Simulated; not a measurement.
Read the following structure.

```
Os Cl
1.0
     8.37875    0.00000    0.00000
     0.00000    8.79827    0.00000
     0.00000    0.00000    3.76193
Os Cl
2 8
Direct
  0.00000 0.00000 0.00000
  0.50000 0.50000 0.00000
  0.50000 0.68940 0.50000
  0.50000 0.31060 0.50000
  0.28520 0.00000 0.00000
  0.71480 0.00000 0.00000
  0.00000 0.18940 0.50000
  0.00000 0.81060 0.50000
  0.78520 0.50000 0.00000
  0.21480 0.50000 0.00000
```

Before looking at a picture, describe the arrangement of atoms.

The formula is OsCl4. It belongs to space group Cmmm (No. 65) and has a base-centred orthorhombic lattice. Counting shared atoms by their share gives 2 Os, 8 Cl, or 10 atoms. The polyhedra are OsCl6 octahedra; they share edges. About every Os there are six Cl in an octahedral arrangement at 2.39 to 2.51 Å. Cl takes two kinds of site: 4j with two Os in a bent arrangement at 2.51 Å; 4g with one Os at 2.39 Å. The bonds build OsCl4 chains along [001].

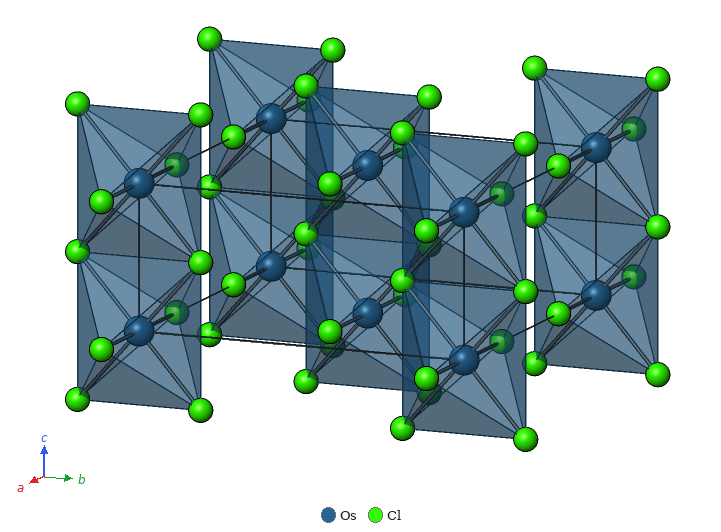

Shown here is a polyhedral view of the crystal, taken slightly off an axis. The parallelepiped is the conventional unit cell. Some neighbours outside the box are added. Colours: osmium blue, chlorine green.

Starting structure: a structure as deposited in the Crystallography Open Database. Earlier steps of the study may have refined or changed the cell and positions. The program was used for an electronic-structure calculation on it.

At this level of theory the cell isn't at rest (stretched, at -8 GPa and force components up to 1.6 eV/Å), so its distances can differ from those at equilibrium, the more so the softer the solid.

The PBE single point behind this (5 atoms in its input) needed 20 s (wall time) on one thread of Arm Neoverse V2, with a peak memory of 0.49 GiB. Command: `dft run input.yaml --threads 1 --pin off --max-ram 2560MiB --backend cpu --events-out ev --progress --plain --runs-dir out`. The host was shared, so the time is rough. The program was a development build.
